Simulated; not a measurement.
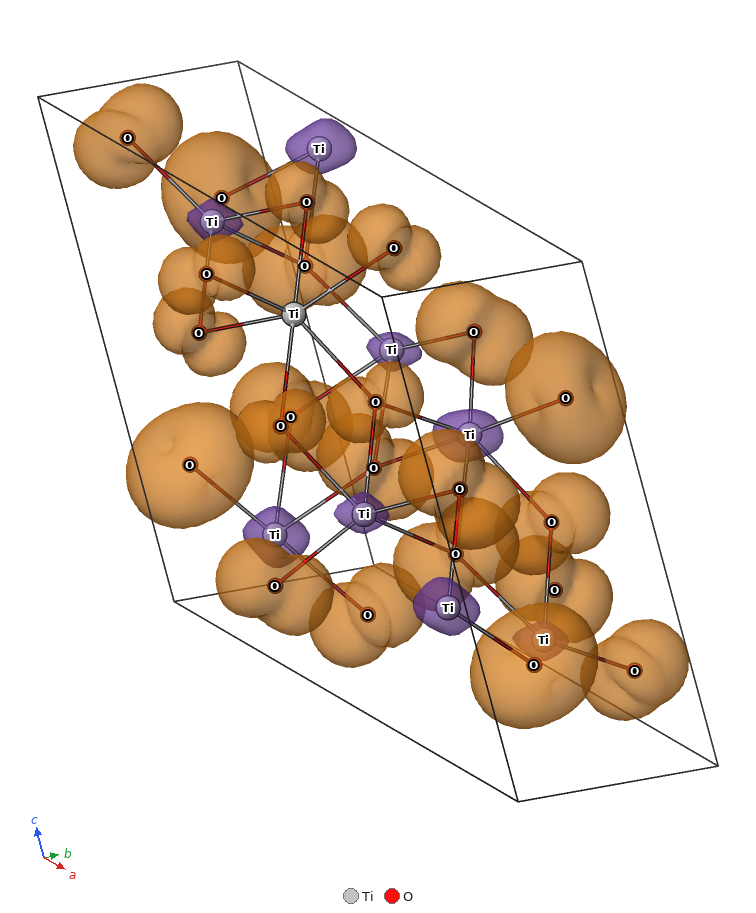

Ti9O20 (cell with a defect). Isosurfaces of the spin density (up minus down) at +0.03 (orange) and −0.03 e/Å³ (purple), seen at an oblique angle. Sticks mark near contacts.

Hubbard U of 4 eV on Ti d only; spin-polarised.

Computed with an electronic-structure code, DFT PBE+U, scalar-relativistic, plane waves, PAW.

### Which atoms carry the moments, and with what signs?

The largest spin moments sit on O: +0.4 μB (×2) in one cell of 29 atoms, with smaller moments on other sites: O (up to +0.26 μB): parallel main moments (a ferromagnetic arrangement) in this solution. The cell of the calculation (29 atoms) carries 4.0 μB of net spin moment.

Timing: the PBE+U relaxation behind this (29 atoms in its input) needed 88 s (wall time) on 4 threads of Intel Xeon Platinum 8488C (Sapphire Rapids), with a peak memory of 1.5 GiB. The host was shared, and the program was a development build.
